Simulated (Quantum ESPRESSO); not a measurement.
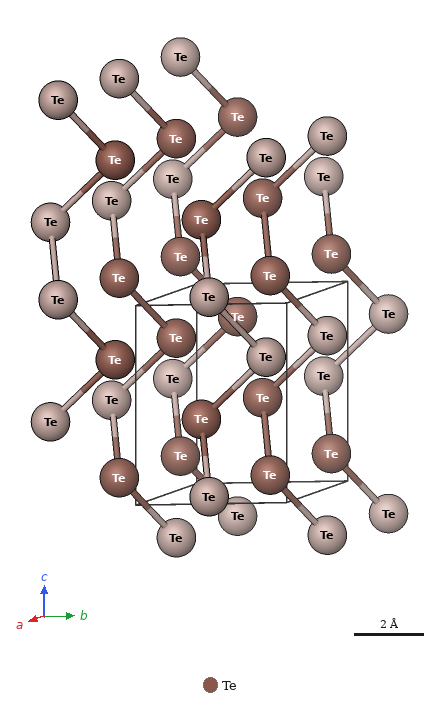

Figure 1. The structure as given in the input (ball-and-stick view of the cell of the calculation, repeated 2 × 1 × 2, seen slightly off an axis; neighbours outside the cell are drawn fainter).

## Single-point calculation of Te

Te (P3₂21, 3 atoms in the cell), computed with Kohn-Sham DFT of a periodic cell, PBE, SSSP 1.3 efficiency PBE, no spin polarisation (Quantum ESPRESSO 7.5).

The structure derives from an entry of the Crystallography Open Database.

Input
```
&CONTROL
  calculation = 'scf'
  prefix = 'pwscf'
  outdir = './tmp'
  pseudo_dir = './pseudo'
  tprnfor = .true.
  tstress = .true.
  disk_io = 'nowf'
/
&SYSTEM
  ibrav = 0
  nat = 3
  ntyp = 1
  ecutwfc = 55
  ecutrho = 440
  nbnd = 15
  occupations = 'smearing'
  smearing = 'fd'
  degauss = 0.00367493
/
&ELECTRONS
  conv_thr = 6d-10
  electron_maxstep = 120
  mixing_beta = 0.5
/
ATOMIC_SPECIES
Te   127.6000 Te_pbe_v1.uspp.F.UPF
CELL_PARAMETERS angstrom
   4.4469300000    0.0000000000    0.0000000000
  -2.2234650000    3.8511543489    0.0000000000
   0.0000000000    0.0000000000    5.9149200000
ATOMIC_POSITIONS crystal
Te     0.7310000000    0.7310000000    0.5000000000
Te     0.0000000000    0.2690000000    0.8333333333
Te     0.2690000000    0.0000000000    0.1666666667
K_POINTS automatic
7 7 5 0 0 0
```

Run on 1 thread of AMD EPYC (Zen 3), 200 GiB of memory available, shared host.

Launch command:
```bash
OMP_NUM_THREADS=1 pw.x -in pw.in > pw.out
```

What the program printed
```
This program is part of the open-source Quantum ESPRESSO suite
     for quantum simulation of materials; please cite
         "P. Giannozzi et al., J. Phys.:Condens. Matter 21 395502 (2009);
         "P. Giannozzi et al., J. Phys.:Condens. Matter 29 465901 (2017);
         "P. Giannozzi et al., J. Chem. Phys. 152 154105 (2020);
          URL
     in publications or presentations arising from this work. More details at

     Message from routine setup:
     using ibrav=0 with symmetry is DISCOURAGED, use correct ibrav instead

     Subspace diagonalization in iterative solution of the eigenvalue problem:
     a serial algorithm will be used

     G-vector sticks info
     --------------------
     sticks:   dense  smooth     PW     G-vecs:    dense   smooth      PW
     Sum        2149    1069    313               106455    37721    5753

     Using Slab Decomposition

     bravais-lattice index     =            0
     lattice parameter (alat)  =       8.4035  a.u.
     unit-cell volume          =     683.5916 (a.u.)^3
     number of atoms/cell      =            3
     number of atomic types    =            1
     number of electrons       =        18.00
     number of Kohn-Sham states=           15
     kinetic-energy cutoff     =      55.0000  Ry
     charge density cutoff     =     440.0000  Ry
     scf convergence threshold =      6.0E-10
     mixing beta               =       0.5000
     number of iterations used =            8  plain     mixing
     Exchange-correlation= SLA  PW   PBE  PBE
                           (   1   4   3   4   0   0   0)

     celldm(1)=   8.403480  celldm(2)=   0.000000  celldm(3)=   0.000000
     celldm(4)=   0.000000  celldm(5)=   0.000000  celldm(6)=   0.000000

     crystal axes: (cart. coord. in units of alat)
               a(1) = (   1.000000   0.000000   0.000000 )
               a(2) = (  -0.500000   0.866025   0.000000 )
               a(3) = (   0.000000   0.000000   1.330113 )

     reciprocal axes: (cart. coord. in units 2 pi/alat)
               b(1) = (  1.000000  0.577350 -0.000000 )
               b(2) = (  0.000000  1.154701  0.000000 )
               b(3) = (  0.000000 -0.000000  0.751816 )

     PseudoPot. # 1 for Te read from file:
     Te_pbe_v1.uspp.F.UPF
     Pseudo is Ultrasoft + core correction, Zval =  6.0
     Generated by new atomic code, or converted to UPF format
     Using radial grid of  891 points,  5 beta functions with:
                l(1) =   0
                l(2) =   0
                l(3) =   1
                l(4) =   1
                l(5) =   2
     Q(r) pseudized with  6 coefficients,  rinner =    1.800   1.800   1.800
                                                       1.800   1.800

     atomic species   valence    mass     pseudopotential
     Te                6.00   127.60000     Te( 1.00)

      6 Sym. Ops. (no inversion) found ( 4 have fractional translation)

   Cartesian axes

     site n.     atom                  positions (alat units)
         1        Te     tau(   1) = (   0.3655000   0.6330646   0.6650566  )
         2        Te     tau(   2) = (  -0.1345000   0.2329608   1.1084276  )
         3        Te     tau(   3) = (   0.2690000   0.0000000   0.2216855  )

     number of k points=    32  Fermi-Dirac smearing, width (Ry)=  0.0037
                       cart. coord. in units 2pi/alat
        k(    1) = (   0.0000000   0.0000000   0.0000000), wk =   0.0081633
        k(    2) = (   0.0000000   0.0000000   0.1503631), wk =   0.0163265
        k(    3) = (   0.0000000   0.0000000   0.3007263), wk =   0.0163265
        k(    4) = (   0.0000000   0.1649572   0.0000000), wk =   0.0489796
        k(    5) = (   0.0000000   0.1649572   0.1503631), wk =   0.0489796
        k(    6) = (   0.0000000   0.1649572   0.3007263), wk =   0.0489796
        k(    7) = (   0.0000000   0.3299144   0.0000000), wk =   0.0489796
        k(    8) = (   0.0000000   0.3299144   0.1503631), wk =   0.0489796
        k(    9) = (   0.0000000   0.3299144   0.3007263), wk =   0.0489796
        k(   10) = (   0.0000000   0.4948717   0.0000000), wk =   0.0489796
        k(   11) = (   0.0000000   0.4948717   0.1503631), wk =   0.0489796
        k(   12) = (   0.0000000   0.4948717   0.3007263), wk =   0.0489796
        k(   13) = (   0.1428571   0.2474358   0.0000000), wk =   0.0489796
        k(   14) = (   0.1428571   0.2474358   0.1503631), wk =   0.0979592
        k(   15) = (   0.1428571   0.2474358   0.3007263), wk =   0.0979592
        k(   16) = (   0.1428571   0.4123930   0.0000000), wk =   0.0979592
        k(   17) = (   0.1428571   0.4123930   0.1503631), wk =   0.0979592
        k(   18) = (   0.1428571   0.4123930   0.3007263), wk =   0.0979592
        k(   19) = (   0.1428571   0.5773503   0.0000000), wk =   0.0489796
        k(   20) = (   0.1428571   0.5773503   0.1503631), wk =   0.0979592
        k(   21) = (   0.1428571   0.5773503   0.3007263), wk =   0.0979592
        k(   22) = (   0.2857143   0.4948717   0.0000000), wk =   0.0489796
        k(   23) = (   0.2857143   0.4948717   0.1503631), wk =   0.0979592
        k(   24) = (   0.2857143   0.4948717   0.3007263), wk =   0.0979592
        k(   25) = (   0.0000000   0.1649572  -0.1503631), wk =   0.0489796
        k(   26) = (   0.0000000   0.1649572  -0.3007263), wk =   0.0489796
        k(   27) = (   0.0000000   0.3299144  -0.1503631), wk =   0.0489796
        k(   28) = (   0.0000000   0.3299144  -0.3007263), wk =   0.0489796
        k(   29) = (   0.0000000   0.4948717  -0.1503631), wk =   0.0489796
        k(   30) = (   0.0000000   0.4948717  -0.3007263), wk =   0.0489796
        k(   31) = (  -0.1428571   0.4123930  -0.1503631), wk =   0.0979592
        k(   32) = (  -0.1428571   0.4123930  -0.3007263), wk =   0.0979592

     Dense  grid:   106455 G-vectors     FFT dimensions: (  60,  60,  75)

     Smooth grid:    37721 G-vectors     FFT dimensions: (  40,  40,  54)

     Initial potential from superposition of free atoms

     starting charge      17.9993, renormalised to      18.0000
     Starting wfcs are   12 randomized atomic wfcs +    3 random wfcs

     Self-consistent Calculation

     iteration #  1     ecut=    55.00 Ry     beta= 0.50
     Davidson diagonalization with overlap
     ethr =  1.00E-02,  avg # of iterations =  7.7

     Threshold (ethr) on eigenvalues was too large:
     Diagonalizing with lowered threshold

     Davidson diagonalization with overlap
     ethr =  7.94E-05,  avg # of iterations =  8.0

     total energy              =     -79.49571508 Ry
     estimated scf accuracy    <       0.01410693 Ry

     iteration #  2     ecut=    55.00 Ry     beta= 0.50
     Davidson diagonalization with overlap
     ethr =  7.84E-05,  avg # of iterations =  1.0

     total energy              =     -79.49612048 Ry
     estimated scf accuracy    <       0.00279476 Ry

     iteration #  3     ecut=    55.00 Ry     beta= 0.50
     Davidson diagonalization with overlap
     ethr =  1.55E-05,  avg # of iterations =  1.3

     total energy              =     -79.49626551 Ry
     estimated scf accuracy    <       0.00007087 Ry

     iteration #  4     ecut=    55.00 Ry     beta= 0.50
     Davidson diagonalization with overlap
     ethr =  3.94E-07,  avg # of iterations =  6.0

     total energy              =     -79.49629886 Ry
     estimated scf accuracy    <       0.00000510 Ry

     iteration #  5     ecut=    55.00 Ry     beta= 0.50
     Davidson diagonalization with overlap
     ethr =  2.84E-08,  avg # of iterations =  3.4

     total energy              =     -79.49630161 Ry
     estimated scf accuracy    <       0.00000188 Ry

     iteration #  6     ecut=    55.00 Ry     beta= 0.50
     Davidson diagonalization with overlap
     ethr =  1.04E-08,  avg # of iterations =  2.0

     total energy              =     -79.49630236 Ry
     estimated scf accuracy    <       0.00000002 Ry

     iteration #  7     ecut=    55.00 Ry     beta= 0.50
     Davidson diagonalization with overlap
     ethr =  1.22E-10,  avg # of iterations =  3.8

     total energy              =     -79.49630245 Ry
     estimated scf accuracy    <          7.4E-09 Ry

     iteration #  8     ecut=    55.00 Ry     beta= 0.50
     Davidson diagonalization with overlap
     ethr =  4.11E-11,  avg # of iterations =  2.0

     End of self-consistent calculation

          k = 0.0000 0.0000 0.0000 (  4743 PWs)   bands (ev):

    -7.5589  -4.2378  -4.2378   3.0285   3.3397   3.3397   4.4080   4.4080
     5.2562   7.1537   7.1537   7.7531  11.0686  11.0686  12.1546

          k = 0.0000 0.0000 0.1504 (  4688 PWs)   bands (ev):

    -7.4137  -5.3459  -3.0963   2.7805   3.1140   3.5884   4.5475   4.5563
     5.2452   6.8771   6.9159   7.3728  10.6074  11.6899  11.8826

          k = 0.0000 0.0000 0.3007 (  4658 PWs)   bands (ev):

    -6.9830  -6.2827  -2.2464   2.2227   3.3246   3.5315   4.7476   4.9246
     5.1761   6.5536   6.5937   6.7529  10.0949  11.2652  11.4560

          k = 0.0000 0.1650 0.0000 (  4707 PWs)   bands (ev):

    -7.4207  -4.2835  -4.2014   2.1418   2.7382   3.0551   4.7898   5.1121
     5.4307   6.8555   7.0435   7.5705  10.6278  11.0874  12.2143

          k = 0.0000 0.1650 0.1504 (  4703 PWs)   bands (ev):

    -7.2798  -5.2722  -3.2397   2.2003   2.8936   3.2755   4.3801   4.6615
     4.8951   7.2247   7.3609   7.7678  10.7041  11.3544  11.7095

          k = 0.0000 0.1650 0.3007 (  4679 PWs)   bands (ev):

    -6.8612  -6.1736  -2.5254   2.1124   3.0965   3.3756   4.0746   4.3583
     4.7636   7.1107   7.4572   7.6731  10.5127  11.1588  11.7367

          k = 0.0000 0.3299 0.0000 (  4703 PWs)   bands (ev):

    -7.0404  -4.5092  -4.1098   1.3351   2.0453   2.5989   4.1825   5.1316
     5.2935   6.9354   7.1510   8.3668   9.6208  11.7281  12.8430

          k = 0.0000 0.3299 0.1504 (  4706 PWs)   bands (ev):

    -6.9184  -5.0852  -3.6911   1.7315   2.2694   2.9062   3.2545   4.4728
     4.8685   7.3723   7.9777   8.9562  10.4480  11.5709  12.2945

          k = 0.0000 0.3299 0.3007 (  4705 PWs)   bands (ev):

    -6.5481  -5.8698  -3.2201   1.5261   2.5924   2.8064   3.8560   3.9126
     4.5087   7.7012   8.2552   8.7247  10.9158  11.4273  12.1654

          k = 0.0000 0.4949 0.0000 (  4708 PWs)   bands (ev):

    -6.5902  -4.8994  -4.0269   1.2085   1.6787   2.3954   2.9040   5.0733
     5.2908   6.9291   7.0097   9.0293   9.6549  13.1643  14.3715

          k = 0.0000 0.4949 0.1504 (  4715 PWs)   bands (ev):

    -6.4951  -5.0555  -4.0424   1.3166   1.5944   2.5325   3.2356   4.5366
     4.7630   7.2007   7.8884   9.4428   9.7492  12.5411  13.7651

          k = 0.0000 0.4949 0.3007 (  4715 PWs)   bands (ev):

    -6.2134  -5.5509  -3.8606   0.6610   2.2333   2.5767   3.7428   4.0454
     4.8691   7.7937   8.1036   8.6389  10.6344  11.4392  13.9478

          k = 0.1429 0.2474 0.0000 (  4698 PWs)   bands (ev):

    -7.1600  -4.3819  -4.1812   1.5920   1.8805   3.1415   4.3710   5.0039
     5.0424   7.2602   7.4535   7.8094  10.3998  10.5836  12.6989

          k = 0.1429 0.2474 0.1504 (  4700 PWs)   bands (ev):

    -7.0249  -5.1809  -3.4666   1.6499   2.0239   3.0381   3.9677   4.6818
     5.6076   6.9492   7.5640   8.0754  10.2469  11.2161  12.6288

          k = 0.1429 0.2474 0.3007 (  4710 PWs)   bands (ev):

    -6.6286  -5.9911  -2.9656   1.6904   2.3055   2.8598   3.7171   4.7021
     5.1710   6.8788   7.9820   8.3564  10.5466  11.3564  12.3728

          k = 0.1429 0.4124 0.0000 (  4719 PWs)   bands (ev):

    -6.7242  -4.6620  -4.1740   1.2855   1.5744   2.7186   3.5632   4.3271
     4.5985   7.6551   7.9157   8.9242   9.8258  11.3819  13.7036

          k = 0.1429 0.4124 0.1504 (  4707 PWs)   bands (ev):

    -6.6139  -5.0340  -3.9534   1.3059   1.7651   2.7227   3.1063   4.0488
     5.5531   6.9739   8.1762   9.2917  10.3076  11.4383  13.1255

          k = 0.1429 0.4124 0.3007 (  4721 PWs)   bands (ev):

    -6.2859  -5.6690  -3.6421   1.0917   1.7005   2.2485   4.0013   4.7365
     5.0205   7.4660   8.0258   8.5578  10.9506  11.5823  12.1880

          k = 0.1429 0.5774 0.0000 (  4700 PWs)   bands (ev):

    -6.4402  -4.9087  -4.1661   1.3296   1.6110   2.6058   2.6592   4.3359
     4.3946   7.6710   7.9832   9.5968   9.7100  12.7551  13.6848

          k = 0.1429 0.5774 0.1504 (  4703 PWs)   bands (ev):

    -6.3370  -5.1216  -4.0722   1.0264   1.4114   2.5403   3.3949   3.9021
     5.3861   7.0440   8.3755   9.0161  10.0121  12.7745  13.6096

          k = 0.1429 0.5774 0.3007 (  4731 PWs)   bands (ev):

    -6.0634  -5.5321  -3.9556   0.5677   1.5526   2.0940   4.0007   4.9949
     5.5024   7.2088   7.6182   8.4811  10.6246  11.9387  13.8880

          k = 0.2857 0.4949 0.0000 (  4714 PWs)   bands (ev):

    -6.3886  -4.7112  -4.4351   1.5064   1.5226   2.7869   3.1681   3.4575
     3.5821   8.6348   8.9703   9.1477  10.7309  11.3467  13.1144

          k = 0.2857 0.4949 0.1504 (  4707 PWs)   bands (ev):

    -6.2839  -5.0557  -4.1840   1.0040   1.5229   2.2900   3.1137   4.2339
     4.8422   7.9400   8.3849   9.0660  10.9441  11.4107  13.1713

          k = 0.2857 0.4949 0.3007 (  4730 PWs)   bands (ev):

    -5.9908  -5.5354  -3.9758   0.8461   1.1152   1.5159   4.4434   5.5015
     5.9343   6.7364   7.5312   8.1358  11.4257  12.0981  12.9365

          k = 0.0000 0.1650-0.1504 (  4703 PWs)   bands (ev):

    -7.2774  -5.2902  -3.1984   2.2924   2.3404   3.1768   4.9754   5.1425
     5.3004   6.7499   6.7815   7.5162  10.1003  11.8760  12.0165

          k = 0.0000 0.1650-0.3007 (  4679 PWs)   bands (ev):

    -6.8557  -6.1838  -2.5001   2.0332   2.7841   3.3147   4.4263   4.7334
     4.9525   6.8013   7.0101   7.7942  10.1925  11.1741  11.9877

          k = 0.0000 0.3299-0.1504 (  4706 PWs)   bands (ev):

    -6.9003  -5.2144  -3.4645   1.1862   1.7777   2.7126   4.8442   5.0163
     5.5839   6.7525   7.2750   7.4726   9.4531  12.4698  13.1514

          k = 0.0000 0.3299-0.3007 (  4705 PWs)   bands (ev):

    -6.5076  -5.9457  -3.1082   1.1785   2.1507   2.9028   4.1800   4.3594
     5.3931   7.1763   7.7262   7.9502  10.0760  12.0611  12.8691

          k = 0.0000 0.4949-0.1504 (  4715 PWs)   bands (ev):

    -6.4652  -5.2195  -3.8240   0.8386   1.5144   2.4591   4.2007   4.7024
     4.7931   7.0650   7.6621   8.5452   9.3797  13.2283  14.1685

          k = 0.0000 0.4949-0.3007 (  4715 PWs)   bands (ev):

    -6.1574  -5.6622  -3.7537   0.4864   2.0639   2.6269   3.8336   4.1202
     5.8201   6.9135   7.7577   8.5329  10.3240  11.8388  14.4279

          k =-0.1429 0.4124-0.1504 (  4707 PWs)   bands (ev):

    -6.5959  -5.1513  -3.7871   0.9406   1.6707   2.5930   3.5366   4.8292
     5.3099   7.1039   7.8323   8.3898   9.9594  11.8151  13.6963

          k =-0.1429 0.4124-0.3007 (  4721 PWs)   bands (ev):

    -6.2470  -5.7420  -3.5653   0.8298   1.7658   2.3102   3.7386   5.2184
     5.7994   6.7879   7.3955   8.5838  10.4444  12.3060  12.9545

     the Fermi energy is     6.2759 ev

!    total energy              =     -79.49630248 Ry
     estimated scf accuracy    <          2.6E-11 Ry
     smearing contrib. (-TS)   =      -0.00000688 Ry
     internal energy E=F+TS    =     -79.49629560 Ry

     The total energy is F=E-TS. E is the sum of the following terms:
     one-electron contribution =      10.26546072 Ry
     hartree contribution      =       3.16022417 Ry
     xc contribution           =     -43.22927626 Ry
     ewald contribution        =     -49.69270424 Ry

     convergence has been achieved in   8 iterations

     Forces acting on atoms (cartesian axes, Ry/au):

     atom    1 type  1   force =    -0.00518173   -0.00897502    0.00000000
     atom    2 type  1   force =    -0.00518173    0.00897502    0.00000000
     atom    3 type  1   force =     0.01036346    0.00000000    0.00000000

     Total force =     0.017950     Total SCF correction =     0.000002

     Computing stress (Cartesian axis) and pressure

          total   stress  (Ry/bohr**3)                   (kbar)     P=       16.67
   0.00010051   0.00000000   0.00000000           14.79        0.00        0.00
   0.00000000   0.00010051   0.00000000            0.00       14.79        0.00
   0.00000000   0.00000000   0.00013896            0.00        0.00       20.44

=------------------------------------------------------------------------------=
   JOB DONE.
=------------------------------------------------------------------------------=
```

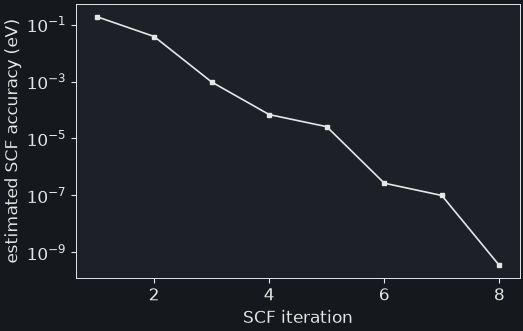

Figure 2. Convergence of the self-consistent field: estimated SCF accuracy against the iteration. The field takes 8 iterations in all.

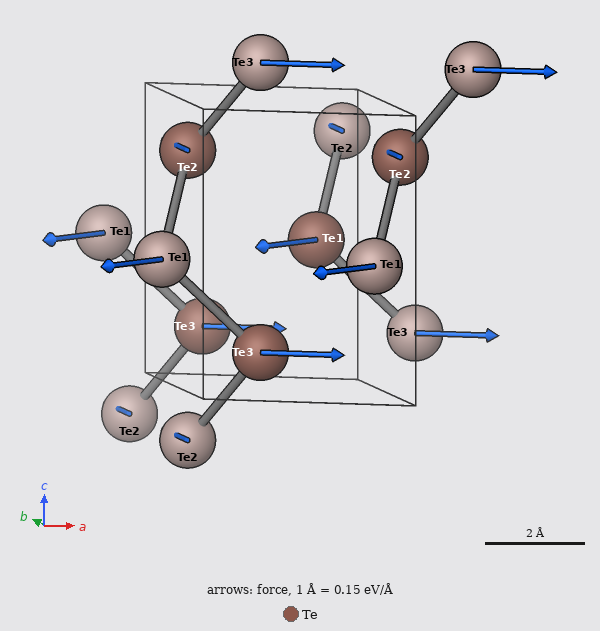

Figure 3. Forces on the atoms as blue arrows (ball-and-stick view of the cell of the calculation, seen slightly off an axis; neighbours outside the cell are drawn fainter; atoms are numbered from 1 in the order of the input). The largest act on all 3 Te atoms (0.27 eV/Å). The geometry is not a stationary point of this energy.

Results in brief

```csv
quantity,value
outcome,converged
space group (tolerance 0.01 Å),P3₂21 (154)
electrons treated,18
free energy,−1081.6023 eV
Fermi energy,6.276 eV
gap on the k-point mesh,0.62 eV
pressure,1.67 GPa
largest force (length of the vector),0.266 eV/Å
wall time,48 s
peak memory,0.33 GiB
```
